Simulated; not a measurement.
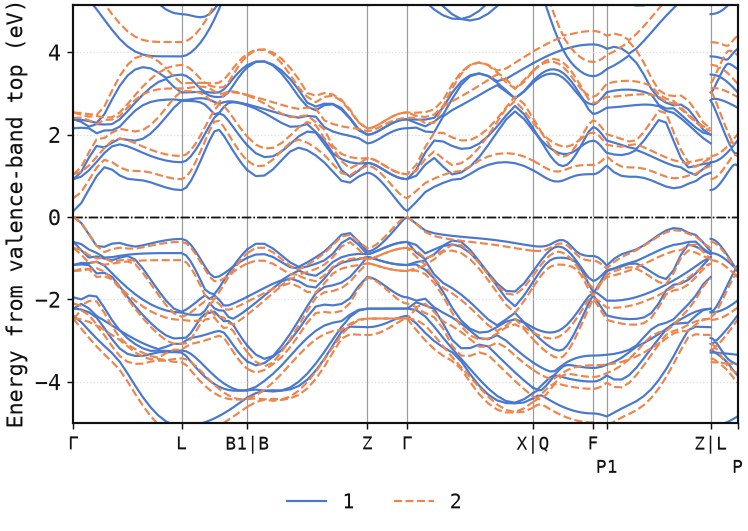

Band structures of Bi₂Te₂S, space group R-3m (No. 166), 5 atoms in the primitive cell (a = 4.325 Å, c = 30.071 Å (hexagonal axes)), by two methods on the same cell. Each is counted from its own valence-band top.

Which curve is which? The methods: r2SCAN, LDA.

Answer. 1 is LDA; 2 is r2SCAN. LDA gives a gap of 0.15 eV along the path and r2SCAN gives a gap of 0.46 eV along the path.

Settings. LDA: built-in PAW, no spin polarisation, no spin-orbit coupling, 7×7×7 k mesh, 420 eV cutoff, Fermi-Dirac smearing of 0.05 eV. r2SCAN: built-in PAW, no spin polarisation, no spin-orbit coupling, 7×7×7 k mesh, 500 eV cutoff, Fermi-Dirac smearing of 0.05 eV.

In reduced coordinates of the cell that was run, L is (0.5, 0, 0), B1 is (0.5, 0.177, −0.177), B is (0.823, 0.5, 0.177), Z is (0.5, 0.5, 0.5), X is (0.339, 0, −0.339), Q is (0.661, 0.339, 0), F is (0.5, 0.5, 0), P1 is (0.661, 0.661, 0.177) and P is (0.823, 0.339, 0.339). The cell is at −5 GPa in LDA and −2 GPa in r2SCAN. Spin-orbit coupling is left out, which matters for Bi and Te and can close so small a gap. The PAW data sets were made with another functional. With spin-orbit coupling the bands at Γ invert, which makes this a topological insulator.

Wall-clock times with 5 atoms in the input: LDA band structure, 47 s; r2SCAN band structure, 75 s. They ran on one thread of Intel Xeon at 2.3 GHz. Launch command: `dft run input.yaml --threads 1 --pin off --max-ram 3584MiB --backend cpu --events-out ev --progress --plain --runs-dir out`. The times give a sense of scale, and aren't a controlled comparison. The hosts were shared, and the program was a development build.
